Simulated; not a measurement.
The structure in question:

```
Zn S
1.0
     5.84204    0.00000    0.00000
     0.00000    5.84204    0.00000
     0.00000    0.00000    5.84204
Zn S
4 4
Direct
  0.00000 0.00000 0.00000
  0.00000 0.50000 0.50000
  0.50000 0.00000 0.50000
  0.50000 0.50000 0.00000
  0.25000 0.25000 0.25000
  0.25000 0.75000 0.75000
  0.75000 0.25000 0.75000
  0.75000 0.75000 0.25000
```

Work out the structure from the coordinates.

The stoichiometry is ZnS. It is face-centred cubic, space group F-43m (No. 216). In terms of structure types, this is zinc blende (sphalerite type). Cell content 4 Zn, 4 S; Z = 4. Each Zn atom is coordinated by four S in a tetrahedral arrangement at 2.53 Å. S is linked to four Zn in a tetrahedral arrangement at 2.53 Å. The bonds build a three-dimensional framework.

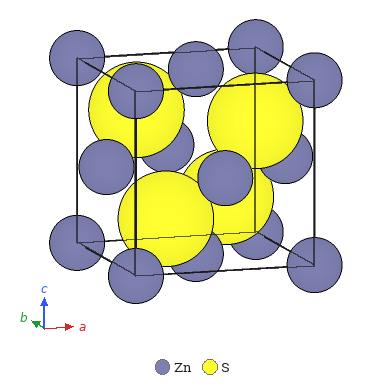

This space-filling model is shown slightly off an axis. The conventional unit cell is drawn as a box. Colours: zinc blue, sulfur yellow.

Origin of the cell: a structure as deposited in the Crystallography Open Database. The cell was then strained or its atoms displaced on purpose. The program was used for an electronic-structure calculation on it.

At this level of theory the cell isn't at rest (stretched, at -11 GPa), so its distances can differ from those at equilibrium, the more so the softer the solid.

The r2SCAN single point behind this (2 atoms in its input) took 12 s of wall time on one thread of Intel Xeon at 2.5 GHz (Skylake/Cascade Lake), with a peak memory of 0.47 GiB. The command was `dft run input.yaml --threads 1 --pin off --max-ram 2560MiB --backend cpu --events-out ev --progress --plain --runs-dir out`. The host was shared, and the program was a development build.
